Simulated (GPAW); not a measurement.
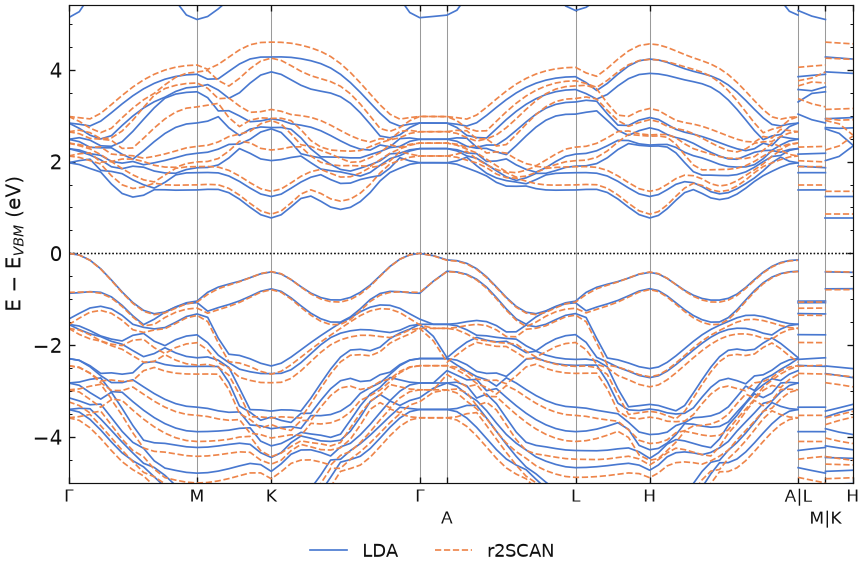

Band structures of Mo₂SeS₃, space group P3m1 (No. 156), 6 atoms in the cell (a = 3.217 Å, c = 13.092 Å (hexagonal axes)), by two methods on the same cell. Each is counted from its own valence-band top.

Q: How do the methods compare?

A: LDA gives a gap of 0.77 eV along the path and r2SCAN gives a gap of 0.85 eV along the path. Over the top 3 filled bands the two differ by 0.06 eV on average.

Settings. LDA: the program's PAW data sets (release 1.2.1) made for this functional, no spin polarisation, no spin-orbit coupling, 6×6×2 k mesh, 600 eV cutoff, Fermi-Dirac smearing of 0.05 eV (GPAW). r2SCAN: GPAW PAW data sets (gpaw-data 1.2.1), no spin polarisation, no spin-orbit coupling, 6×6×2 k mesh, 600 eV cutoff, Fermi-Dirac smearing of 0.05 eV (GPAW 26.7.0).

The cell is at −6 GPa in LDA and 0 GPa in r2SCAN. Spin-orbit coupling is left out, which matters for Mo and Se. LDA, GGA and most meta-GGA functionals understate gaps. The cell comes from a database of computed structures, and whether it is the stable form of this composition wasn't checked. r2SCAN: the PAW data sets were made with another functional.

Wall time of the runs with 6 atoms in the input: LDA band structure, 4.9 min; r2SCAN band structure, 13 min. They ran on one thread of Arm Neoverse V1. The times give a sense of scale, and aren't a controlled comparison. The hosts were shared with other jobs.
